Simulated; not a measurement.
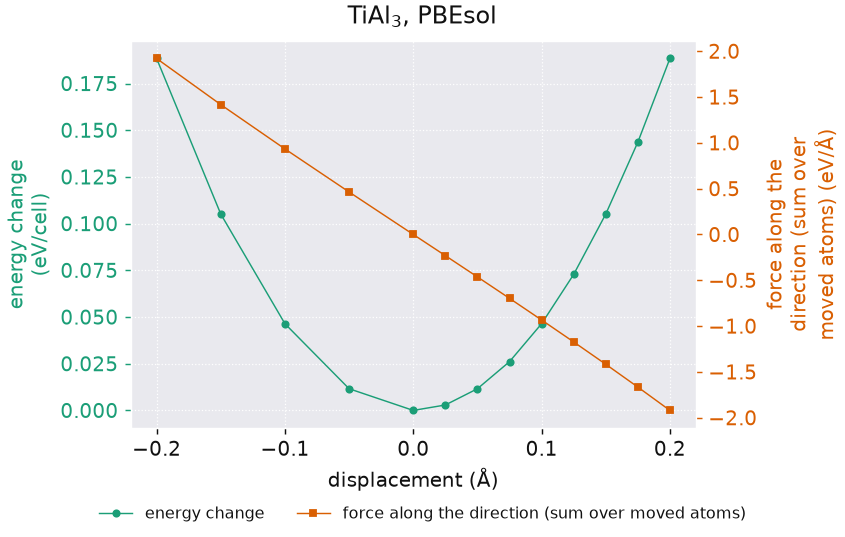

The plot gives the computed energy change and force along the direction (sum over moved atoms) against displacement for TiAl₃, space group Pm-3m (No. 221).

Starting cell:
```
CELL_PARAMETERS angstrom
3.94834 0.00000 0.00000
0.00000 3.94834 0.00000
0.00000 0.00000 3.94834
ATOMIC_POSITIONS crystal
Ti 0.00000 0.00000 0.00000
Al 0.50000 0.50000 0.00000
Al 0.50000 0.00000 0.50000
Al 0.00000 0.50000 0.50000
```

Calculation: one atom of a crystal moved along a line, all else fixed, by plane-wave density functional theory with PAW datasets, free energies less that of the undisturbed cell; scalar-relativistic. Level: PBEsol, no spin polarisation.

```csv
setting,value
wave cutoff,420 eV
k mesh,12×12×12
occupations,Gaussian
smearing width,0.15 eV
k shift,"(0, 0, 0) (mesh steps)"
start,relaxed
moved atom,1
direction,"(0.5774, 0.5774, 0.5774) (Cartesian unit vector)"
```

The points at displacement −0.15, −0.05, 0.1 and 0.2 follow from computed ones by symmetry.

**Is the given structure stable along this path?**

Yes: the energy rises on both sides of the starting structure, which is therefore a minimum along this path.

**Read off the course of the force along the direction (sum over moved atoms).**

It falls from 1.92 eV/Å at displacement −0.200 Å to −1.92 eV/Å at 0.200 Å, and changes sign near 0.000 Å.

Run times: 8 of the runs behind this (PBEsol single point; inputs of 4 atoms) needed 2.2 to 7.5 s of wall time each (median 7.4 s), on one thread of Intel Xeon 6975P-C (Granite Rapids). Launch command: `dft run input.yaml --threads 1 --pin off --max-ram 2560MiB --backend cpu --events-out ev --progress --plain --runs-dir out`. The hosts were shared, and the program was a development build.
